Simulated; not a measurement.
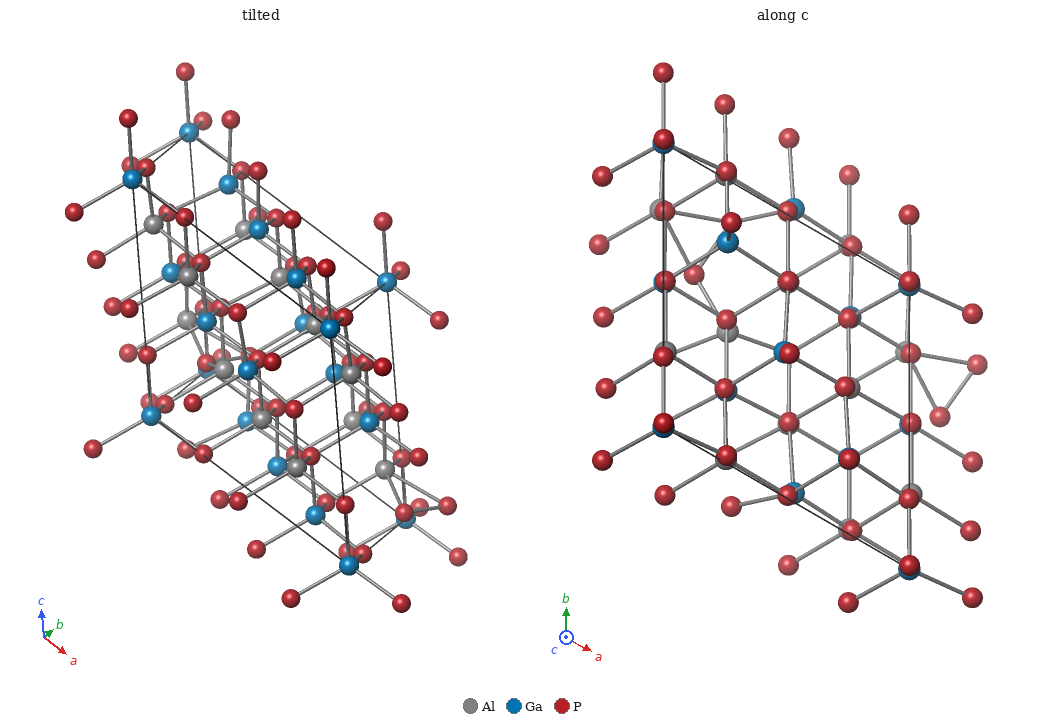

Ball-and-stick drawing of the structure, looking slightly off an axis and along the c axis. One simulation cell is framed, with atoms on its boundary repeated. A few atoms beyond the faces are included.

Cell: a = 9.54 Å, b = 9.54 Å, c = 9.54 Å, α = 109.43°, β = 109.43°, γ = 109.55°.

The composition is Al8Ga8P17.

### Describe the environment of the Ga atoms.

Four P in a distorted tetrahedral arrangement at about 2.3 to 2.4 Å.

### Is the bonded network molecular, chain-like, layered or three-dimensional?

The bonds build a three-dimensional framework.

Its origin is a structure listed in the Materials Project, repeated into a supercell with a point defect put in. The atoms were relaxed in a fixed cell with DFT PBE, scalar-relativistic, plane waves, PAW.

Timing: the PBE relaxation behind this (33 atoms in its input) needed 17 min on 4 threads of AMD EPYC 7R43 (Zen 3), with a peak memory of 2.3 GiB. The host was shared, and the program was a development build.
